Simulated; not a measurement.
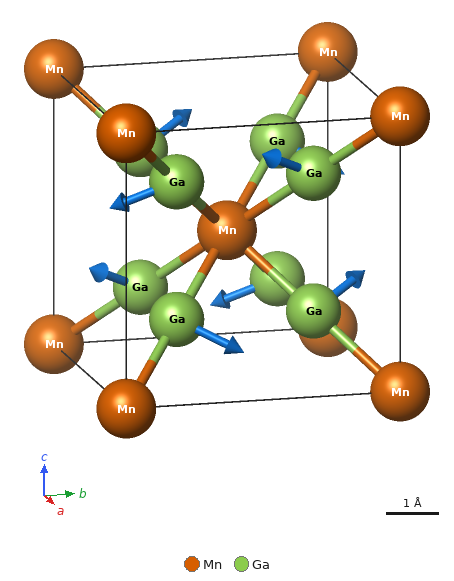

Normal modes of solid MnGa4, space group Im-3m (No. 229), at the zone centre. The optical levels lie at 54 (×2), 157 (×3), 184 (×3), 204, 348 (×3) cm⁻¹. One mode is drawn. Displacements are drawn as blue arrows; their common scale and sign are arbitrary. Style: ball-and-stick. Shown: the conventional cell (2 times the calculation's cell), slightly off an axis. Lengths and directions refer to the drawn axes.

All numbers below come from an electronic-structure code, DFT PBEsol, scalar-relativistic, plane waves, PAW. (plane-wave cutoff 420 eV; k-point mesh 10 × 10 × 10; occupations gaussian; smearing width 0.2 eV; collinear spin)

The frequencies depend somewhat on the k-mesh and the smearing.

> Which of these frequencies is the drawn mode's?

The level at 54 cm⁻¹. This is the E_u mode (doubly degenerate; one member of the set is drawn), the lowest optical level, silent by symmetry (neither infrared- nor Raman-active). The Mn atoms stay at rest; atoms of one kind move against one another, with no net shift of their sublattice.

Timing: the PBEsol phonon run behind this took 7.5 min (wall time) on 2 threads of Arm Neoverse V2, with a peak memory of 4.1 GiB. The command was `dft run input.yaml --threads 2 --pin off --max-ram 6144MiB --backend cpu --events-out ev --progress --plain --runs-dir out`. The host was shared, and the program was a development build.
